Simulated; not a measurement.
Cell and atoms:

```cif
data_structure
_symmetry_space_group_name_H-M 'P 4/m m m'
_symmetry_Int_Tables_number 123
_cell_length_a 2.9583
_cell_length_b 2.9583
_cell_length_c 3.0163
_cell_angle_alpha 90.000
_cell_angle_beta 90.000
_cell_angle_gamma 90.000
_cell_volume 26.40
loop_
_atom_site_label
_atom_site_type_symbol
_atom_site_symmetry_multiplicity
_atom_site_Wyckoff_symbol
_atom_site_fract_x
_atom_site_fract_y
_atom_site_fract_z
_atom_site_occupancy
Al1 Al 1 a 0.00000 0.00000 0.00000 1
Rh1 Rh 1 d 0.50000 0.50000 0.50000 1
```

Q: Characterise the structure given above.

A: The material is AlRh. Strictly the space group is P4/mmm (No. 123, within 0.01 Å). It is a distorted form of a primitive cubic structure, space group Pm-3m (No. 221) within 0.25 Å: caesium chloride (CsCl, B2) type. One cell contains 1 Al, 1 Rh, 2 atoms in all. Al sits among eight Rh in a cubic arrangement at 2.58 Å. Around each Rh lie eight Al in a cubic arrangement at 2.58 Å. Some metal-metal contacts may not be counted. The bonds build a three-dimensional framework.

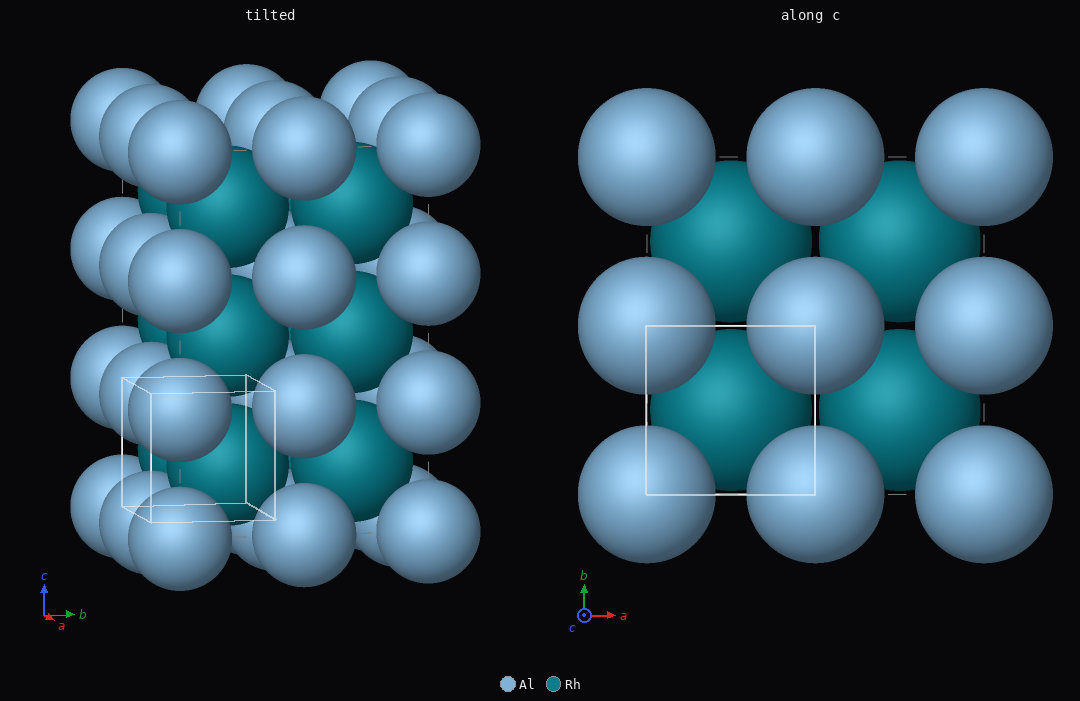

Shown here is a space-filling view of the crystal, taken slightly off an axis and along the c axis. One unit cell is drawn solid; the view covers 2×2×3 cells.

Its origin is a structure listed in the Materials Project. It was relaxed with the program, DFT PBEsol, scalar-relativistic, plane waves, PAW under a constraint or pressure on the cell, so some stress remains.

Run time: the PBEsol cell relaxation behind this (2 atoms in its input) took 22 s of wall time on one thread (processor not recorded). Command: `dft run input.yaml --threads 1 --pin off --max-ram 1331MiB --backend cpu --events-out ev --progress --plain --runs-dir out`. The program was a development build.
